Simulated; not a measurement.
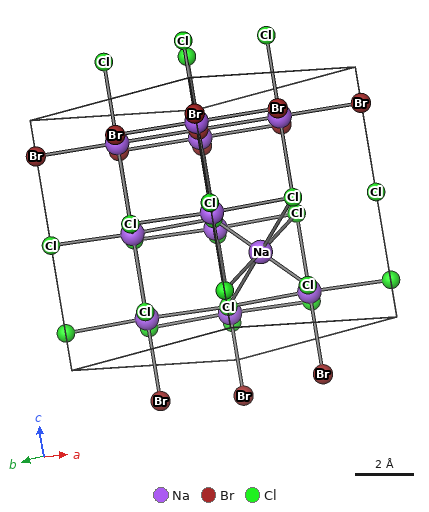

This is the input geometry for a relaxation of a defect cell of composition Na11Br4Cl8 (cell charge −1) (started half-way along a vacancy jump, in the symmetry of that start). A ball-and-stick model of the cell of the calculation (origin shifted), seen from a free direction.

These are results of DFT PBEsol, scalar-relativistic, plane waves, PAW, not measurements.

Input
```yaml
crystal:
  lattice:
    - [-8.0984468027, 0.0, 0.0]
    - [0.0, 8.0984468027, 0.0]
    - [2.0246117007, -2.0246117007, -8.5661276537]
  atoms:
    - { symbol: Na, position: [0.6645207223, 0.1645207223, 0.6580828892] }
    - { symbol: Na, position: [0.1645207223, 0.6645207223, 0.6580828892] }
    - { symbol: Na, position: [0.6645207223, 0.6645207223, 0.6580828892] }
    - { symbol: Na, position: [0.0, 0.0, 0.0] }
    - { symbol: Na, position: [0.5, 0.0, 0.0] }
    - { symbol: Na, position: [0.0, 0.5, 0.0] }
    - { symbol: Na, position: [0.5, 0.5, 0.0] }
    - { symbol: Na, position: [0.3354792777, 0.3354792777, 0.3419171108] }
    - { symbol: Na, position: [1.0, 0.25, 0.5] }
    - { symbol: Na, position: [0.3354792777, 0.8354792777, 0.3419171108] }
    - { symbol: Na, position: [0.8354792777, 0.8354792777, 0.3419171108] }
    - { symbol: Br, position: [0.25, 0.75, 0.0] }
    - { symbol: Br, position: [0.75, 0.75, 0.0] }
    - { symbol: Br, position: [0.25, 0.25, 0.0] }
    - { symbol: Br, position: [0.75, 0.25, 0.0] }
    - { symbol: Cl, position: [0.0837687208, 0.5837687208, 0.3350748833] }
    - { symbol: Cl, position: [0.5837687208, 0.5837687208, 0.3350748833] }
    - { symbol: Cl, position: [0.0837687208, 0.0837687208, 0.3350748833] }
    - { symbol: Cl, position: [0.5837687208, 0.0837687208, 0.3350748833] }
    - { symbol: Cl, position: [0.4162312792, 0.9162312792, 0.6649251167] }
    - { symbol: Cl, position: [0.9162312792, 0.9162312792, 0.6649251167] }
    - { symbol: Cl, position: [0.4162312792, 0.4162312792, 0.6649251167] }
    - { symbol: Cl, position: [0.9162312792, 0.4162312792, 0.6649251167] }
total_charge: -1
basis:
  ecutwfc: 420
kpoints:
  mp_grid: { grid: [4, 4, 2] }
hamiltonian:
  xc: pbesol
scf:
  occupations: { method: gaussian, width: 0.05 }
output:
  forces: true
  stress: true
  eigenvalues: true
  write_density: true
  write_potential: true
  elf: true
  volumetric_format: npy
relax:
  adjacent_minimum: "off"
  f_tol: 0.02
  max_steps: 60
  escape_saddle: false
```

Launched with:
```bash
dft run input.yaml --threads 4 --pin off --max-ram 9216MiB --backend cpu --events-out ev --progress --plain --runs-dir out
```

**Where does the relaxation end?**

Over 4 accepted moves (5 points after the start) the energy falls by 2.172 eV per cell of the calculation. The largest force component goes from 4 to 0.0088 eV/Å. 1 step only repeated the SCF at the same geometry. The largest moves, 0.49 Å, are those of Cl18 and Cl23. Cl23 goes along [−1 2 2]. Largest moves by element: Cl 0.49 Å, Na 0.19 Å, Br 0.03 Å. The cell stays as it was. Some distances before and after: Na9–Cl18 2.011 → 2.496 Å, Na10–Cl18 2.864 → 2.663 Å, Na10–Cl17 2.864 → 2.691 Å, Na9–Cl16 3.499 → 3.369 Å. Bond angles that change, for instance: Na4–Cl18–Na10 91.2° → 107.5°, Na8–Cl18–Na11 177.7° → 165.0°, Br12–Na4–Cl18 90.0° → 78.9°.

History of the run:

```tsv
step	E − E(0), meV/atom	largest force component, eV/Å	note
0	0.00	3.9843	
1	-66.08	1.4916	
2	-88.10	0.6118	
3	-94.13	0.1029	
4	-94.42	0.0087	
5	-94.42	0.0088	same geometry, SCF repeated
```

The end point in the same view:

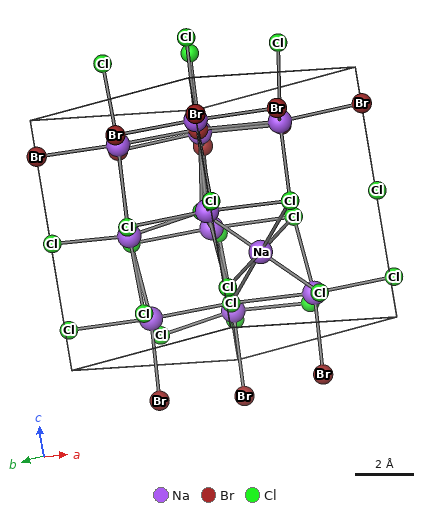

Limits of the set-up: the periodic images lie only 8.1 Å apart, so the values are limited by the cell's size; the cell is charged, on a uniform background, and energies carry no finite-size correction.

Timing: the PBEsol relaxation behind this (23 atoms in its input) took 58 s on 4 threads of AMD EPYC 9R45 (Zen 5), with a peak memory of 2.2 GiB. The host was shared with other jobs. The program was a development build.
